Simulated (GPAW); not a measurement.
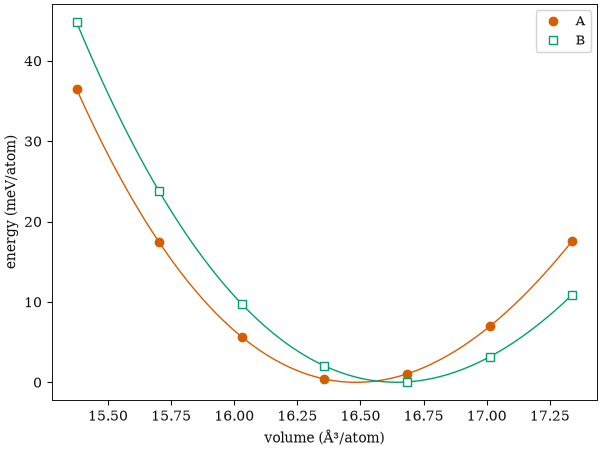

The figure compares two calculations of the energy against volume, each curve from its own zero. The first is for La₂O₃, space group P-3m1 (No. 164).

The cell holds 5 atoms.

Calculation (GPAW 26.7.0): PAW DFT in plane waves, on a grid or in atomic orbitals, no spin polarisation; energies at scaled volumes of the given cell, shape and fractions fixed, counted from the fit's minimum, third-order Birch-Murnaghan fit. Level: r2SCAN.

```tsv
setting	value
k mesh	5×5×3
occupations	Fermi–Dirac
smearing width	0.05 eV
potentials	GPAW PAW data sets (gpaw data 1.2.1)
wave cutoff	800 eV
program settings	basis pw
```

In the second, the level changes from r2SCAN to PBE.

Q: Which of A and B is the second calculation, and what did the change do?

A: B. The equilibrium volume rises from 16.48 to 16.64 Å³/atom (+1.0 %) and the bulk modulus falls from 139 to 129 GPa (−7.2 %).

For r2SCAN, limits of the calculation: compensation charges of f shells cut short; the atomic fractions, and in a volume scan the shape, are frozen while scaling, which makes layered, chain and framework solids too stiff.

For PBE, limits of the calculation: compensation charges of f shells cut short; the atomic fractions, and in a volume scan the shape, are frozen while scaling, which makes layered, chain and framework solids too stiff.

V0 and the bulk modulus come from third-order Birch–Murnaghan fits.

Wall times with 5 atoms in the input: PBE equation of state, 5 min on one thread of Arm Neoverse V2; r2SCAN equation of state, 6.1 min on 4 MPI ranks of Arm Neoverse V1. This isn't a like-for-like benchmark. The hosts were shared, so the times are rough.
